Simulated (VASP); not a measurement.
**A series of single points on NbRu$_{3}$**

System: NbRu$_{3}$ (4 atoms in the cell).
Method: Kohn-Sham DFT of a periodic cell, PBE, VASP PAW PBE potentials, recommended, no spin polarisation (VASP 6.6.1).

The 7 runs differ only in the geometry, by an even scaling of the cell at fixed fractional positions. The structure derives from a Materials Project entry.

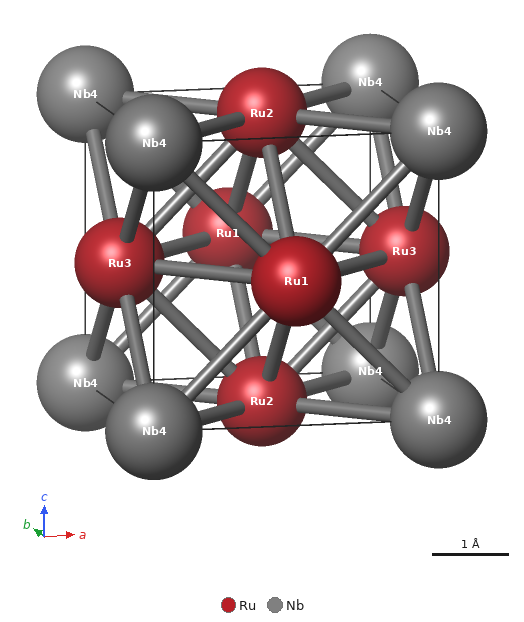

Figure 1. The structure of run 4 (ball-and-stick view of the cell of the calculation, seen slightly off an axis; atoms are numbered from 1 in the order of the input).

**INCAR of run 4**
```
  PREC = Accurate
  ENCUT = 520
  EDIFF = 1E-7
  ISMEAR = -1
  SIGMA = 0.05
  LREAL = F
  LASPH = T
  NELM = 100
  ALGO = Normal
  ISIF = 2
  LWAVE = F
  LCHARG = F
  GGA = PE
  NBANDS = 36
```

**KPOINTS of run 4**
```
regular mesh
0
Gamma
  7 7 7
```

**POSCAR of run 4**
```
NbRu3
1.0
    3.8851109900      0.0000000000      0.0000000000
    0.0000000000      3.8851109900      0.0000000000
    0.0000000000      0.0000000000      3.8851109900
Ru Nb
3 1
Direct
    0.5000000000      0.0000000000      0.5000000000
    0.5000000000      0.5000000000      0.0000000000
    0.0000000000      0.5000000000      0.5000000000
    0.0000000000      0.0000000000      0.0000000000
```

Command:
```bash
cat potpaw_PBE.64/Ru_pv/POTCAR potpaw_PBE.64/Nb_sv/POTCAR > POTCAR
mpirun -np 1 vasp_std > vasp.out
```

Run 6 has the same physical settings and fractional positions; its lattice vectors (Å) are:
```
   3.936237    0.000000    0.000000
   0.000000    3.936237    0.000000
   0.000000    0.000000    3.936237
```

**Results, with one run withheld**

| run | volume per atom (Å³) | free energy per atom, from the lowest run given (meV) | pressure (GPa) |
| --- | --- | --- | --- |
| 1 | 13.781 | 60.80 | 21.34 |
| 2 | 14.074 | 28.32 | 14.05 |
| 3 | 14.367 | 8.51 | 7.51 |
| 4 | 14.661 | 0.00 | 1.66 |
| 5 | 14.954 | 1.64 | −3.58 |
| 6 | 15.247 | ? | ? |
| 7 | 15.540 | 31.18 | −12.45 |

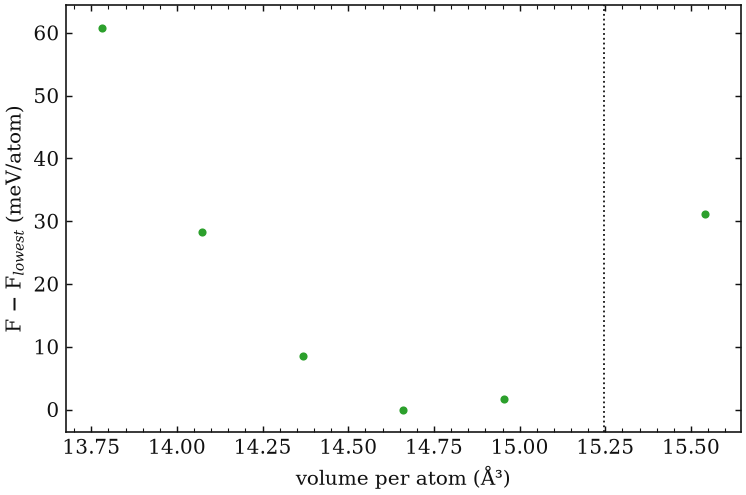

Figure 2. Free energy per atom of the runs given; the dotted line marks run 6.

Estimate the energy of run 6 from the others.

A cubic polynomial in V^(−2/3) (the Birch–Murnaghan form), fitted to the 6 runs given, misses them by at most 0.01 meV per atom. With x = V^(−2/3) − 0.16783 Å⁻², it reads F = 2.0869 + 3253.5 x + 1.0157e+06 x² + 1.7724e+06 x³ (meV per atom). At run 6 it gives 12.36 meV per atom, and the run itself gives 12.35. The slope of the fit gives a pressure −dF/dV of −8.16 GPa there, and the run prints −8.26 GPa. The two needn't agree exactly: the fit is approximate, and the printed stress carries an error of its own. The fit has its minimum at 14.756 Å³ per atom, where V d²F/dV² gives 269 GPa: the bulk modulus at this level, since symmetry fixes the shape and the positions.

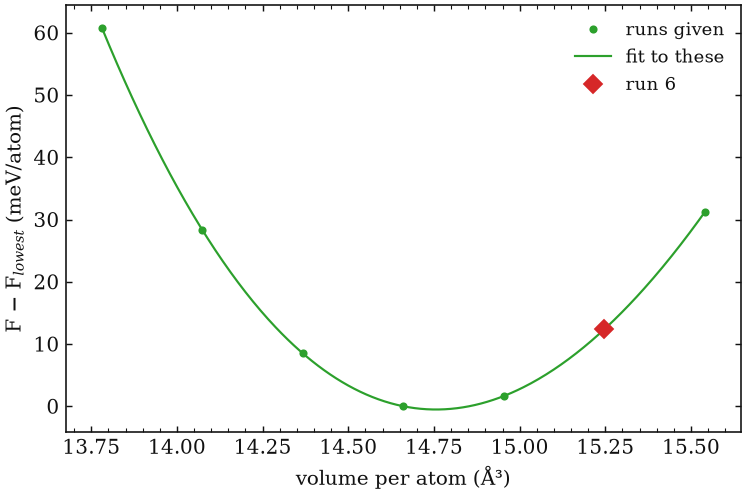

Figure 3. The fit and the withheld run.

**OSZICAR and lines of OUTCAR (run 6)**
```
N       E                     dE             d eps       ncg     rms          rms(c)
DAV:   1     0.673574727532E+03    0.67357E+03   -0.32666E+04  1440   0.165E+03
DAV:   2    -0.127450471134E+02   -0.68632E+03   -0.67221E+03  1532   0.562E+02
DAV:   3    -0.393992629509E+02   -0.26654E+02   -0.25115E+02  2172   0.106E+02
DAV:   4    -0.408583129322E+02   -0.14590E+01   -0.14432E+01  2092   0.195E+01
DAV:   5    -0.409018846779E+02   -0.43572E-01   -0.43522E-01  2108   0.315E+00    0.186E+01
DAV:   6    -0.386889233878E+02    0.22130E+01   -0.61969E+00  1676   0.175E+01    0.482E+00
DAV:   7    -0.386288077984E+02    0.60116E-01   -0.21845E+00  2464   0.789E+00    0.388E+00
DAV:   8    -0.384492682410E+02    0.17954E+00   -0.72672E-01  1940   0.490E+00    0.142E+00
DAV:   9    -0.384511484189E+02   -0.18802E-02   -0.44311E-02  1684   0.140E+00    0.394E-01
DAV:  10    -0.384516474529E+02   -0.49903E-03   -0.45900E-03  2172   0.446E-01    0.816E-02
DAV:  11    -0.384516447362E+02    0.27166E-05   -0.22590E-04  2140   0.784E-02    0.287E-02
DAV:  12    -0.384516544625E+02   -0.97262E-05   -0.28498E-05  2224   0.415E-02    0.118E-02
DAV:  13    -0.384516525749E+02    0.18875E-05   -0.35739E-06  2180   0.124E-02    0.380E-03
DAV:  14    -0.384516525766E+02   -0.16407E-08   -0.11209E-07  1084   0.255E-03
   1 F= -.38451653E+02 E0= -.38434810E+02  d E =-.336845E-01
[... from OUTCAR:]
  free energy    TOTEN  =       -38.45165258 eV
  energy without entropy =      -38.41796803  energy(sigma->0) =      -38.43481030
 E-fermi :  11.5400     XC(G=0): -13.4048     alpha+bet :-19.0581
  free  energy   TOTEN  =       -38.4516525766 eV
  energy  without entropy=      -38.4179680295  energy(sigma->0) =      -38.43481030
```

Wall time of the runs with 4 atoms in the input: PBE equation of state (6 runs), 24 to 27 s each; PBE single point, 40 s. They ran on one MPI rank of Intel Xeon 6975P-C (Granite Rapids). The times give a sense of scale, and aren't a controlled comparison. The hosts were shared with other jobs, which can slow a run.
